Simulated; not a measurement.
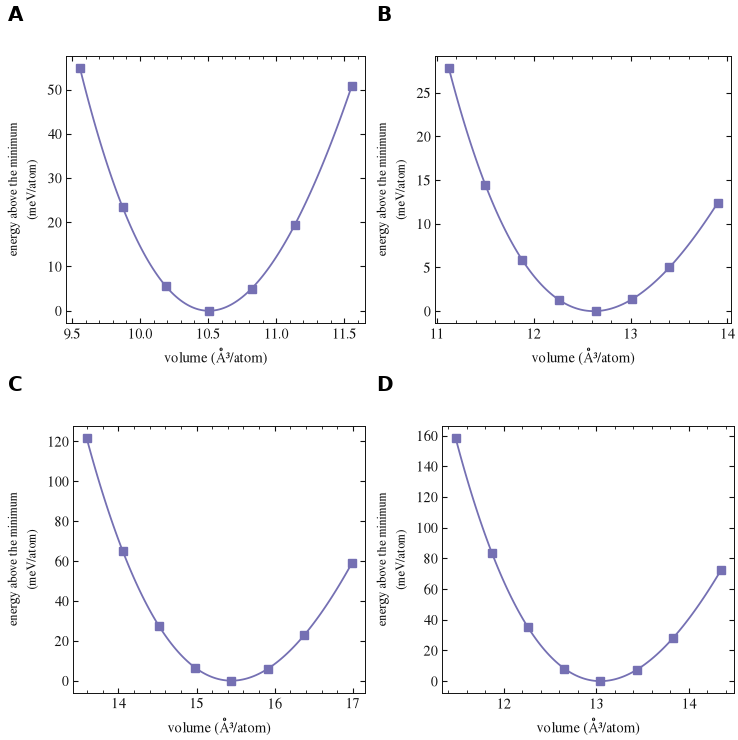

Each panel shows the energy above the minimum against volume for one of these solids: Ga₂O₃, C2/m (No. 12); SiO₂, P3_221 (No. 154); Ta₂O₅, Pmmm (No. 47); Ti₃Si, P6_3/mmc (No. 194).

Computed with an electronic-structure code: third-order Birch-Murnaghan fit to density functional energies at scaled volumes of the given relaxed cell, shape and atoms relaxed at each volume (as far as symmetry leaves them free); energies count from the fitted minimum; plane waves with PAW datasets, Γ-centred k mesh. Level: r2SCAN, no spin polarisation.

### Match the panels to the solids.

A is Ga₂O₃ (energy above the minimum from −0.1 meV/atom to 54.8 meV/atom, V0 10.51 Å³/atom, B0 179 GPa); B is SiO₂ (energy above the minimum from 0.0 meV/atom to 27.8 meV/atom, V0 12.62 Å³/atom, B0 37.9 GPa); C is Ti₃Si (energy above the minimum from 0.0 meV/atom to 121.7 meV/atom, V0 15.45 Å³/atom, B0 143 GPa); D is Ta₂O₅ (energy above the minimum from 0.0 meV/atom to 158.4 meV/atom, V0 13.04 Å³/atom, B0 213 GPa).

For Ta₂O₅, limits of the calculation: a crossing between the sampled k points may be missed.

Wall times with 7 to 10 atoms in the input, where recorded: r2SCAN cell relaxation (4 runs), 37 s to 4 min each; r2SCAN fixed-volume relaxation (27 runs), 20 s to 3.8 min each. They ran on 2 threads of various AMD EPYC, Arm Neoverse and Intel Xeon processors. This isn't a like-for-like benchmark. The hosts were shared, so the times are rough. The program was a development build.
